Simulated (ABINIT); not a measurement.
Geometry relaxation, with input and output: MnSe (part 3 of 4)

Continued. System: MnSe (Fm-3m, 2 atoms in the cell). Method: Kohn-Sham DFT of a periodic cell, LDA, PseudoDojo NC SR LDA v0.4.1 standard, spin-polarised (ABINIT 10.8.3); cutoff 1306.15 eV, 6×6×6 k-mesh, fermi-dirac of 0.05 eV, collinear spins. The structure derives from a Materials Project entry.

Geometry of the input (Å; fractional positions):
```
0.0000  2.7343  2.7343
2.7343  0.0000  2.7343
2.7343  2.7343  0.0000
Se 0.5000  0.5000  0.5000
Mn 0.0000  0.0000  0.0000
```

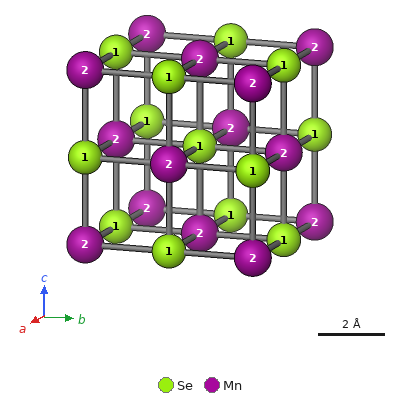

*The starting structure (ball-and-stick view of the cell 4 times as large as that of the calculation, set on its symmetry axes, seen slightly off an axis; atoms are numbered from 1 in the order of the input). An atom can appear more than once, as a periodic image.*

### What the program printed, continued
```
     iter   Etot(hartree)      deltaE(h)  residm     vres2   difmagsph maxmagsph
 ETOT  1  -224.58290993449    -2.246E+02 3.125E-02 9.501E+04 3.384E-01 3.384E-01
 ETOT  2  -214.90872799828     9.674E+00 3.676E-01 2.836E+05 2.865E-01 5.190E-02
 ETOT  3  -229.90264652704    -1.499E+01 1.778E-01 5.205E+02 2.458E+00 2.510E+00
 ETOT  4  -229.96673197061    -6.409E-02 9.084E-02 1.664E+02 4.911E-01 3.001E+00
 ETOT  5  -229.98588867567    -1.916E-02 7.003E-04 3.744E+01 6.063E-01 3.607E+00
 ETOT  6  -229.98788146512    -1.993E-03 1.007E-03 1.026E+01 7.477E-02 3.682E+00
 ETOT  7  -229.98876461750    -8.832E-04 9.537E-04 1.902E+01 2.071E-01 3.889E+00
 ETOT  8  -229.98957241794    -8.078E-04 6.884E-04 2.567E-01 6.022E-02 3.829E+00
 ETOT  9  -229.98960439347    -3.198E-05 9.041E-04 1.395E-01 2.205E-02 3.851E+00
 ETOT 10  -229.98961016162    -5.768E-06 5.437E-04 5.231E-03 1.006E-03 3.852E+00
 ETOT 11  -229.98961037345    -2.118E-07 6.943E-04 4.009E-05 2.777E-04 3.852E+00
 ETOT 12  -229.98961037734    -3.890E-09 3.402E-04 1.878E-05 2.629E-04 3.852E+00
 ETOT 13  -229.98961037822    -8.870E-10 4.057E-04 5.291E-08 2.853E-05 3.852E+00
 ETOT 14  -229.98961037824    -2.018E-11 1.860E-04 6.111E-10 1.244E-05 3.852E+00
 ETOT 15  -229.98961037824     7.816E-12 2.142E-04 5.375E-12 6.831E-07 3.852E+00
 ETOT 16  -229.98961037823     2.387E-12 9.480E-05 6.796E-13 2.014E-09 3.852E+00

 At SCF step   16       vres2   =  6.80E-13 < tolvrs=  1.00E-12 =>converged.

 Cartesian components of stress tensor (hartree/bohr^3)
  sigma(1 1)=  2.84833428E-04  sigma(3 2)=  0.00000000E+00
  sigma(2 2)=  2.84833428E-04  sigma(3 1)=  0.00000000E+00
  sigma(3 3)=  2.84833428E-04  sigma(2 1)=  0.00000000E+00

--- !ResultsGS
iteration_state: {dtset: 1, itime: 5, icycle: 1, }
comment   : Summary of ground state results
lattice_vectors:
- [  0.0000000,   5.0921790,   5.0921790, ]
- [  5.0921790,   0.0000000,   5.0921790, ]
- [  5.0921790,   5.0921790,   0.0000000, ]
lattice_lengths: [   7.20143,    7.20143,    7.20143, ]
lattice_angles: [ 60.000,  60.000,  60.000, ] # degrees, (23, 13, 12)
lattice_volume:   2.6408332E+02
convergence: {deltae:  2.387E-12, res2:  6.796E-13, residm:  9.480E-05, diffor: null, }
etotal    :  -2.29989610E+02
entropy   :   0.00000000E+00
fermie    :   2.56957655E-01
cartesian_stress_tensor: # hartree/bohr^3
- [  2.84833428E-04,   0.00000000E+00,   0.00000000E+00, ]
- [  0.00000000E+00,   2.84833428E-04,   0.00000000E+00, ]
- [  0.00000000E+00,   0.00000000E+00,   2.84833428E-04, ]
pressure_GPa:  -8.3801E+00
xred      :
- [  5.0000E-01,   5.0000E-01,   5.0000E-01, Se]
- [  0.0000E+00,   0.0000E+00,   0.0000E+00, Mn]
cartesian_forces: # hartree/bohr
- [ -0.00000000E+00,  -0.00000000E+00,  -0.00000000E+00, ]
- [ -0.00000000E+00,  -0.00000000E+00,  -0.00000000E+00, ]
force_length_stats: {min:   0.00000000E+00, max:   0.00000000E+00, mean:   0.00000000E+00, }
...

 Integrated electronic and magnetization densities in atomic spheres:
 ------------------------------------------------------------------------------------------------------------
 Radius=ratsph(iatom), smearing ratsm=  0.0000. Diff(up-dn)=approximate z local magnetic moment.
    Atom    Radius    up_density   dn_density  Total(up+dn)  Diff(up-dn)
    1 Se   2.00000     6.647685     6.585327     13.233012     0.062358
    2 Mn   2.00000     8.320710     4.468303     12.789012     3.852407
 ------------------------------------------------------------------------------------------------------------
  Sum:                14.968395    11.053629     26.022024     3.914765
 Total magnetization (from the atomic spheres):                3.914765
 Total magnetization (exact up - dn):                          4.464828

---OUTPUT-----------------------------------------------------------------------

 Cartesian coordinates (xcart) [bohr]
  5.09217895839867E+00  5.09217895839866E+00  5.09217895839866E+00
  0.00000000000000E+00  0.00000000000000E+00  0.00000000000000E+00
 Reduced coordinates (xred)
  5.00000000000000E-01  5.00000000000000E-01  5.00000000000000E-01
  0.00000000000000E+00  0.00000000000000E+00  0.00000000000000E+00
 Cartesian forces (fcart) [Ha/bohr]; max,rms= 0.00000E+00 0.00000E+00 (free atoms)
 -0.00000000000000E+00 -0.00000000000000E+00 -0.00000000000000E+00
 -0.00000000000000E+00 -0.00000000000000E+00 -0.00000000000000E+00
 Gradient of E wrt nuclear positions in reduced coordinates (gred)
  0.00000000000000E+00  0.00000000000000E+00  0.00000000000000E+00
  0.00000000000000E+00  0.00000000000000E+00  0.00000000000000E+00
 Scale of Primitive Cell (acell) [bohr]
  7.20142854499829E+00  7.20142854499830E+00  7.20142854499830E+00
 Real space primitive translations (rprimd) [bohr]
  0.00000000000000E+00  5.09217895839866E+00  5.09217895839866E+00
  5.09217895839867E+00  0.00000000000000E+00  5.09217895839867E+00
  5.09217895839867E+00  5.09217895839867E+00  0.00000000000000E+00
 Unitary Cell Volume (ucvol) [Bohr^3]=  2.64083319052857E+02
 Angles (23,13,12)= [degrees]
  6.00000000000000E+01  6.00000000000000E+01  6.00000000000000E+01
 Lengths [Bohr]
  7.20142854499829E+00  7.20142854499829E+00  7.20142854499829E+00
 Stress tensor in cartesian coordinates (strten) [Ha/bohr^3]
  2.84833428141635E-04  0.00000000000000E+00  0.00000000000000E+00
  0.00000000000000E+00  2.84833428141645E-04  0.00000000000000E+00
  0.00000000000000E+00  0.00000000000000E+00  2.84833428141642E-04
 Total energy (etotal) [Ha]= -2.29989610378234E+02

 Difference of energy with previous step (new-old):
           Absolute (Ha)= 4.21000E-03
           Relative     = 1.83050E-05

--- Iteration: ( 6/50) Internal Cycle: (1/1)
--------------------------------------------------------------------------------

---SELF-CONSISTENT-FIELD CONVERGENCE--------------------------------------------

--- !BeginCycle
iteration_state: {dtset: 1, itime: 6, icycle: 1, }
solver: {iscf: 7, nstep: 80, nline: 4, wfoptalg: 0, }
tolerances: {tolvrs: 1.00E-12, }
...

     iter   Etot(hartree)      deltaE(h)  residm     vres2   difmagsph maxmagsph
 ETOT  1  -224.00418103527    -2.240E+02 1.231E-02 1.013E+05 4.901E-01 4.901E-01
 ETOT  2  -217.49298450708     6.511E+00 7.479E-02 3.072E+05 4.407E-01 4.940E-02
 ETOT  3  -226.84509480829    -9.352E+00 3.704E-01 5.629E+04 3.358E-01 3.852E-01
 ETOT  4  -224.81497412571     2.030E+00 3.433E-01 9.223E+04 1.463E-01 2.389E-01
 ETOT  5  -229.94520271247    -5.130E+00 5.112E-02 2.021E+02 1.130E+00 1.369E+00
 ETOT  6  -229.86647071541     7.873E-02 1.850E-03 1.909E+03 3.958E-01 1.765E+00
 ETOT  7  -229.97264357899    -1.062E-01 1.782E-03 3.014E+02 1.073E+00 2.838E+00
 ETOT  8  -229.97573818747    -3.095E-03 1.186E-04 1.736E+02 1.543E-01 2.684E+00
 ETOT  9  -229.98635339937    -1.062E-02 1.870E-04 1.198E+02 5.832E-01 3.267E+00
 ETOT 10  -229.99333333179    -6.980E-03 7.971E-04 1.332E+01 5.338E-01 3.801E+00
 ETOT 11  -229.99176324283     1.570E-03 4.250E-05 4.637E+01 4.566E-02 3.755E+00
 ETOT 12  -229.99397079548    -2.208E-03 4.337E-05 4.038E+00 9.543E-02 3.659E+00
 ETOT 13  -229.99403857084    -6.778E-05 5.997E-06 2.404E+00 6.922E-03 3.653E+00
 ETOT 14  -229.99418666871    -1.481E-04 5.662E-06 3.323E-01 3.960E-02 3.692E+00
 ETOT 15  -229.99419868624    -1.202E-05 2.211E-06 1.475E-01 1.000E-02 3.702E+00
 ETOT 16  -229.99420387309    -5.187E-06 8.665E-07 3.435E-02 8.064E-03 3.710E+00
 ETOT 17  -229.99420469643    -8.233E-07 2.116E-06 1.806E-02 3.148E-03 3.707E+00
 ETOT 18  -229.99420546199    -7.656E-07 1.102E-06 2.412E-04 5.652E-04 3.708E+00
 ETOT 19  -229.99420547151    -9.519E-09 2.381E-06 2.828E-05 9.892E-05 3.708E+00
 ETOT 20  -229.99420547274    -1.238E-09 1.293E-06 2.680E-08 2.736E-05 3.708E+00
 ETOT 21  -229.99420547273     1.182E-11 2.915E-06 1.659E-10 2.535E-06 3.708E+00
 ETOT 22  -229.99420547274    -6.935E-12 1.538E-06 3.606E-11 5.055E-07 3.708E+00
 ETOT 23  -229.99420547274    -3.411E-12 3.527E-06 4.513E-13 3.843E-08 3.708E+00

 At SCF step   23       vres2   =  4.51E-13 < tolvrs=  1.00E-12 =>converged.

 Cartesian components of stress tensor (hartree/bohr^3)
  sigma(1 1)= -1.41599868E-05  sigma(3 2)=  0.00000000E+00
  sigma(2 2)= -1.41599868E-05  sigma(3 1)=  0.00000000E+00
  sigma(3 3)= -1.41599868E-05  sigma(2 1)=  0.00000000E+00

--- !ResultsGS
iteration_state: {dtset: 1, itime: 6, icycle: 1, }
comment   : Summary of ground state results
lattice_vectors:
- [  0.0000000,   4.8808182,   4.8808182, ]
- [  4.8808182,   0.0000000,   4.8808182, ]
- [  4.8808182,   4.8808182,   0.0000000, ]
lattice_lengths: [   6.90252,    6.90252,    6.90252, ]
lattice_angles: [ 60.000,  60.000,  60.000, ] # degrees, (23, 13, 12)
lattice_volume:   2.3254548E+02
convergence: {deltae: -3.411E-12, res2:  4.513E-13, residm:  3.527E-06, diffor: null, }
etotal    :  -2.29994205E+02
entropy   :   0.00000000E+00
fermie    :   3.09768629E-01
cartesian_stress_tensor: # hartree/bohr^3
- [ -1.41599868E-05,   0.00000000E+00,   0.00000000E+00, ]
- [  0.00000000E+00,  -1.41599868E-05,   0.00000000E+00, ]
- [  0.00000000E+00,   0.00000000E+00,  -1.41599868E-05, ]
pressure_GPa:   4.1660E-01
xred      :
- [  5.0000E-01,   5.0000E-01,   5.0000E-01, Se]
- [  0.0000E+00,   0.0000E+00,   0.0000E+00, Mn]
cartesian_forces: # hartree/bohr
- [ -0.00000000E+00,  -0.00000000E+00,  -0.00000000E+00, ]
- [ -0.00000000E+00,  -0.00000000E+00,  -0.00000000E+00, ]
force_length_stats: {min:   0.00000000E+00, max:   0.00000000E+00, mean:   0.00000000E+00, }
...

 Integrated electronic and magnetization densities in atomic spheres:
 ------------------------------------------------------------------------------------------------------------
 Radius=ratsph(iatom), smearing ratsm=  0.0000. Diff(up-dn)=approximate z local magnetic moment.
    Atom    Radius    up_density   dn_density  Total(up+dn)  Diff(up-dn)
    1 Se   2.00000     6.691365     6.609088     13.300453     0.082277
    2 Mn   2.00000     8.286289     4.578610     12.864899     3.707679
 ------------------------------------------------------------------------------------------------------------
  Sum:                14.977654    11.187698     26.165352     3.789956
 Total magnetization (from the atomic spheres):                3.789956
 Total magnetization (exact up - dn):                          4.308769

---OUTPUT-----------------------------------------------------------------------

 Cartesian coordinates (xcart) [bohr]
  4.88081823972153E+00  4.88081823972153E+00  4.88081823972153E+00
  0.00000000000000E+00  0.00000000000000E+00  0.00000000000000E+00
 Reduced coordinates (xred)
  5.00000000000000E-01  5.00000000000000E-01  5.00000000000000E-01
  0.00000000000000E+00  0.00000000000000E+00  0.00000000000000E+00
 Cartesian forces (fcart) [Ha/bohr]; max,rms= 0.00000E+00 0.00000E+00 (free atoms)
 -0.00000000000000E+00 -0.00000000000000E+00 -0.00000000000000E+00
 -0.00000000000000E+00 -0.00000000000000E+00 -0.00000000000000E+00
 Gradient of E wrt nuclear positions in reduced coordinates (gred)
  0.00000000000000E+00  0.00000000000000E+00  0.00000000000000E+00
  0.00000000000000E+00  0.00000000000000E+00  0.00000000000000E+00
 Scale of Primitive Cell (acell) [bohr]
  6.90251935009217E+00  6.90251935009217E+00  6.90251935009217E+00
 Real space primitive translations (rprimd) [bohr]
  0.00000000000000E+00  4.88081823972153E+00  4.88081823972153E+00
  4.88081823972153E+00  0.00000000000000E+00  4.88081823972153E+00
  4.88081823972153E+00  4.88081823972153E+00  0.00000000000000E+00
 Unitary Cell Volume (ucvol) [Bohr^3]=  2.32545478932678E+02
 Angles (23,13,12)= [degrees]
  6.00000000000000E+01  6.00000000000000E+01  6.00000000000000E+01
 Lengths [Bohr]
  6.90251935009217E+00  6.90251935009217E+00  6.90251935009217E+00
 Stress tensor in cartesian coordinates (strten) [Ha/bohr^3]
 -1.41599867767468E-05  0.00000000000000E+00  0.00000000000000E+00
  0.00000000000000E+00 -1.41599867767607E-05  0.00000000000000E+00
  0.00000000000000E+00  0.00000000000000E+00 -1.41599867767572E-05
 Total energy (etotal) [Ha]= -2.29994205472743E+02

 Difference of energy with previous step (new-old):
           Absolute (Ha)=-4.59509E-03
           Relative     =-1.99794E-05

--- Iteration: ( 7/50) Internal Cycle: (1/1)
--------------------------------------------------------------------------------

---SELF-CONSISTENT-FIELD CONVERGENCE--------------------------------------------

--- !BeginCycle
iteration_state: {dtset: 1, itime: 7, icycle: 1, }
solver: {iscf: 7, nstep: 80, nline: 4, wfoptalg: 0, }
tolerances: {tolvrs: 1.00E-12, }
...

     iter   Etot(hartree)      deltaE(h)  residm     vres2   difmagsph maxmagsph
 ETOT  1  -229.99115571915    -2.300E+02 2.769E-05 5.787E+01 3.708E+00 3.708E+00
 ETOT  2  -229.98412686502     7.029E-03 1.635E-05 1.819E+02 3.460E-02 3.674E+00
 ETOT  3  -229.99405113000    -9.924E-03 1.715E-04 4.208E+00 5.300E-02 3.727E+00
 ETOT  4  -229.99420115923    -1.500E-04 5.433E-06 2.717E-01 4.244E-03 3.722E+00
 ETOT  5  -229.99421498456    -1.383E-05 3.275E-06 4.810E-04 6.275E-04 3.723E+00
 ETOT  6  -229.99421502994    -4.538E-08 4.552E-06 3.061E-05 6.217E-04 3.724E+00
 ETOT  7  -229.99421503607    -6.129E-09 3.268E-06 1.285E-05 3.333E-04 3.724E+00
 ETOT  8  -229.99421503712    -1.057E-09 5.387E-06 1.146E-06 1.499E-04 3.724E+00
 ETOT  9  -229.99421503720    -7.901E-11 3.782E-06 9.355E-09 2.062E-05 3.724E+00
 ETOT 10  -229.99421503721    -1.086E-11 6.913E-06 1.599E-09 3.632E-06 3.724E+00
 ETOT 11  -229.99421503720     1.305E-11 4.446E-06 2.004E-11 7.419E-07 3.724E+00
 ETOT 12  -229.99421503720    -2.274E-12 8.167E-06 1.556E-12 7.533E-08 3.724E+00
 ETOT 13  -229.99421503720    -5.684E-13 5.875E-06 2.504E-14 1.643E-08 3.724E+00

 At SCF step   13       vres2   =  2.50E-14 < tolvrs=  1.00E-12 =>converged.

 Cartesian components of stress tensor (hartree/bohr^3)
  sigma(1 1)= -8.97612740E-07  sigma(3 2)=  0.00000000E+00
  sigma(2 2)= -8.97612740E-07  sigma(3 1)=  0.00000000E+00
  sigma(3 3)= -8.97612740E-07  sigma(2 1)=  0.00000000E+00

--- !ResultsGS
iteration_state: {dtset: 1, itime: 7, icycle: 1, }
comment   : Summary of ground state results
lattice_vectors:
- [  0.0000000,   4.8896828,   4.8896828, ]
- [  4.8896828,   0.0000000,   4.8896828, ]
- [  4.8896828,   4.8896828,   0.0000000, ]
lattice_lengths: [   6.91506,    6.91506,    6.91506, ]
lattice_angles: [ 60.000,  60.000,  60.000, ] # degrees, (23, 13, 12)
lattice_volume:   2.3381483E+02
convergence: {deltae: -5.684E-13, res2:  2.504E-14, residm:  5.875E-06, diffor: null, }
etotal    :  -2.29994215E+02
entropy   :   0.00000000E+00
fermie    :   3.07154061E-01
cartesian_stress_tensor: # hartree/bohr^3
- [ -8.97612740E-07,   0.00000000E+00,   0.00000000E+00, ]
- [  0.00000000E+00,  -8.97612740E-07,   0.00000000E+00, ]
- [  0.00000000E+00,   0.00000000E+00,  -8.97612740E-07, ]
pressure_GPa:   2.6409E-02
xred      :
- [  5.0000E-01,   5.0000E-01,   5.0000E-01, Se]
- [  0.0000E+00,   0.0000E+00,   0.0000E+00, Mn]
cartesian_forces: # hartree/bohr
- [ -0.00000000E+00,  -0.00000000E+00,  -0.00000000E+00, ]
- [ -0.00000000E+00,  -0.00000000E+00,  -0.00000000E+00, ]
force_length_stats: {min:   0.00000000E+00, max:   0.00000000E+00, mean:   0.00000000E+00, }
...

 Integrated electronic and magnetization densities in atomic spheres:
 ------------------------------------------------------------------------------------------------------------
 Radius=ratsph(iatom), smearing ratsm=  0.0000. Diff(up-dn)=approximate z local magnetic moment.
    Atom    Radius    up_density   dn_density  Total(up+dn)  Diff(up-dn)
    1 Se   2.00000     6.697398     6.614175     13.311573     0.083223
    2 Mn   2.00000     8.296604     4.572431     12.869035     3.724172
 ------------------------------------------------------------------------------------------------------------
  Sum:                14.994002    11.186606     26.180608     3.807395
 Total magnetization (from the atomic spheres):                3.807395
 Total magnetization (exact up - dn):                          4.326875

---OUTPUT-----------------------------------------------------------------------
```

A run of the LDA cell relaxation behind this (2 atoms in its input) took 22 min of wall time on one thread of Arm Neoverse V2. The command was `abinit run.abi > log 2>&1`. The host was shared with other jobs.
